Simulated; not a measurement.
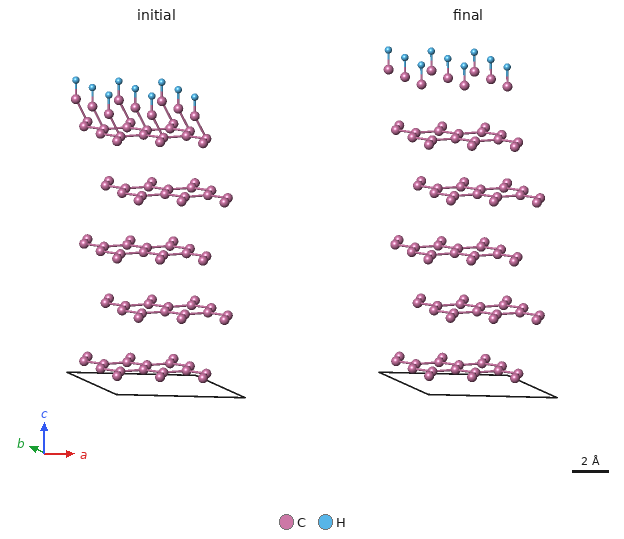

The structure of a slab of composition HC11 (cut from the Fmmm phase) before (left) and after (right) a constrained relaxation, at one scale.

The picture is a ball-and-stick view of the 3 × 3 repeat of the cell, outlined in the plane, without the vacuum, seen slightly off an axis.

Case: CH put at a bridge C-C site. The slab is the (0 0 1) face of C with CH on it. 4 atoms are held fixed.

Computed with an electronic-structure code, DFT PBE+D3(BJ), scalar-relativistic, plane waves, PAW. Settings: plane-wave cutoff 420 eV; k-point mesh 12 × 12 × 1; occupations gaussian; smearing width 0.1 eV; no spin polarisation; dipole correction; atoms relaxed in a fixed cell; force threshold 0.03 eV/Å; at most 70 steps.

Question: What changed between the two?

Answer: The run was cut off at its time limit before the relaxation converged, so the last structure is only a point on the way. The largest move is that of the H atom, 1.73 Å along the normal (+c). Largest moves by element: H 1.73 Å, C 1.70 Å. The cell doesn't change. Among the contacts that change: C–C 1.835 → 3.597 Å, C–C 1.535 → 3.258 Å, C–C 1.835 → 3.307 Å, C–H 1.100 → 1.128 Å. Near contacts open: C–C (1.53 → 3.26 Å). Over 20 accepted moves (22 points after the start) the energy falls by 2.554 eV per cell of the calculation. The largest force component goes from 1.1 to 0.14 eV/Å. The line search rejected the trial step at point 6 of the run, counted from 0. 1 step only repeated the SCF at the same geometry. The forces were under the threshold at step 19 (counted from 0), but the run went on from there.

Limits of the set-up: the periodic images lie only 2.5 Å apart, so the values are limited by the cell's size.

Timing: the PBE+D3(BJ) relaxation behind this (12 atoms in its input) was stopped at its time limit after 50 min of wall time on one thread of Intel Xeon at 2.5 GHz (Skylake/Cascade Lake), with a peak memory of 0.65 GiB. Launch command: `dft run input.yaml --threads 1 --pin off --max-ram 2560MiB --backend cpu --events-out ev --progress --plain --runs-dir out`. The host was shared, and the program was a development build.
